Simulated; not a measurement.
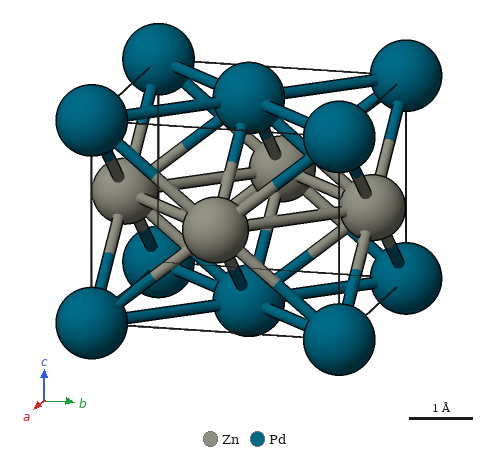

The image is a ball-and-stick drawing of a crystal, viewed slightly off an axis. The frame is the simulation cell; atoms at its boundary are shown with their periodic copies.

```
CELL_PARAMETERS angstrom
4.09439 0.00000 0.00000
0.00000 4.09439 0.00000
0.00000 0.00000 3.34143
ATOMIC_POSITIONS crystal
Zn 0.00000 0.50000 0.50000
Zn 0.50000 0.00000 0.50000
Pd 0.00000 0.00000 0.00000
Pd 0.50000 0.50000 0.00000
```

Method used: DFT, PAW plane waves, r2SCAN. It ran with cutoff 500 eV, an 8×8×10 k-point mesh, Fermi-Dirac smearing of 0.1 eV, no spin polarisation.

**State the Bader charges by element.**

Zn +0.47 e; Pd -0.47 e.

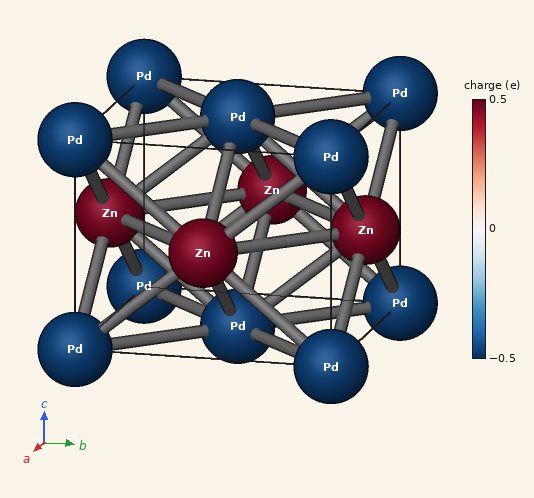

The atoms coloured by those charges.

The structure is a structure as deposited in the Crystallography Open Database, scaled to 99.6 % of the listed volume; no relaxation was done. It went into a calculation with the program.

Cost: the run behind this (4 atoms in its input) took 45 s of wall time on one thread (processor not recorded). The program was a development build.
